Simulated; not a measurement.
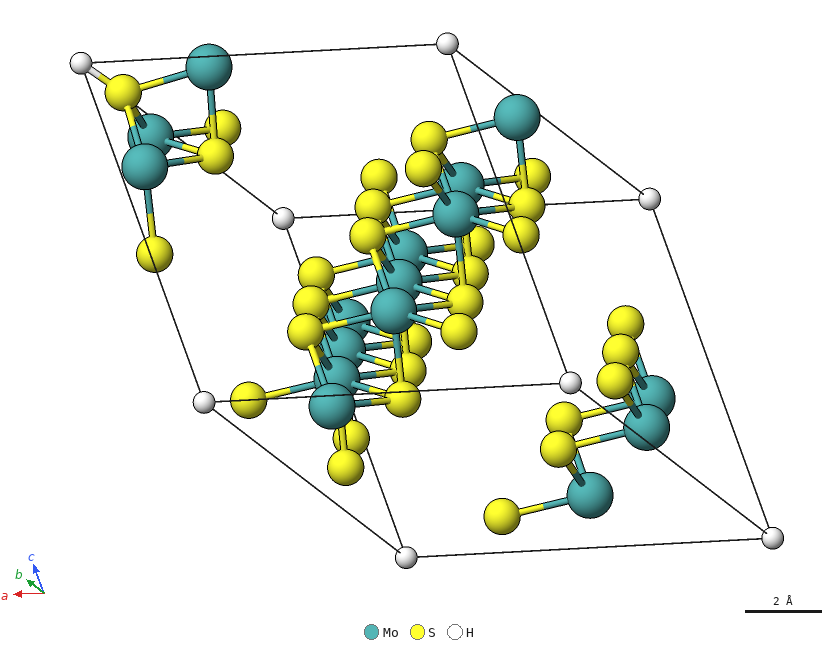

Structure drawing (ball-and-stick), viewed from a general direction. The edges of the simulation cell are marked. Cell: a = 9.965 Å, b = 9.965 Å, c = 9.965 Å, α = 70.38°, β = 70.38°, γ = 70.38°.

What can be read from this drawing?

Formula: Mo13HS26. Symmetry: P1 (translations only). Atoms per cell: 40 (13 Mo, 1 H, 26 S). The coordination shell of Mo holds six S in a trigonal prismatic arrangement at about 2.4 Å. Around each H lies one S at about 1.4 Å. Some metal-metal contacts may not be counted. The contacts within bonding distance build Mo13HS26 layers parallel to (111).

Provenance: a structure listed in the Materials Project, repeated into a supercell with a point defect put in. The atoms were relaxed in a fixed cell with DFT PBE, scalar-relativistic, plane waves, PAW.

Time and hardware: the PBE relaxation behind this (40 atoms in its input) needed 90 s on 4 threads of AMD EPYC 9R45 (Zen 5), with a peak memory of 3.4 GiB. The host was shared, and the program was a development build.
